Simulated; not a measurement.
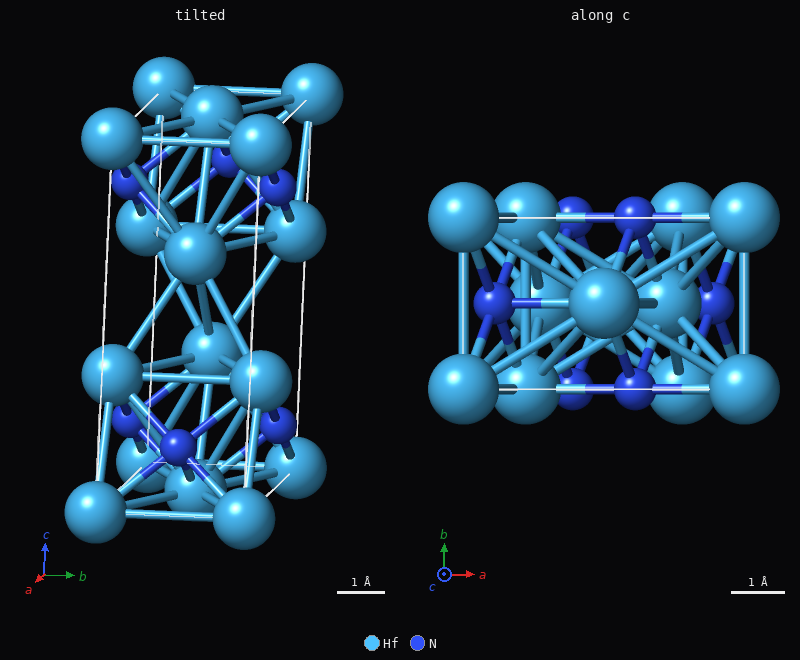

Drawn in the ball-and-stick manner and seen slightly off an axis and along the c axis. The conventional unit cell is drawn as a box.

Lattice: a = 5.467 Å, b = 3.257 Å, c = 8.054 Å, α = 90.00°, β = 102.65°, γ = 90.00°.

Question: Read off the composition.

Answer: Hf₃N₂. The cell holds 6 Hf, 4 N, counting shared atoms by their share.

Question: State the lattice type.

Answer: Base-centred monoclinic.

Question: Identify the space group.

Answer: C2/m (No. 12), with Hf on 4i, Hf on 2a and N on 4i.

The cell started as a structure listed in the Materials Project. Later steps of the study changed the cell or its atoms. It was set up as input for a calculation with the program.

The PBEsol cell relaxation behind this was stopped at its time limit after 6.7 min of wall time on one thread of Intel Xeon 6975P-C (Granite Rapids). Shared host; development build.
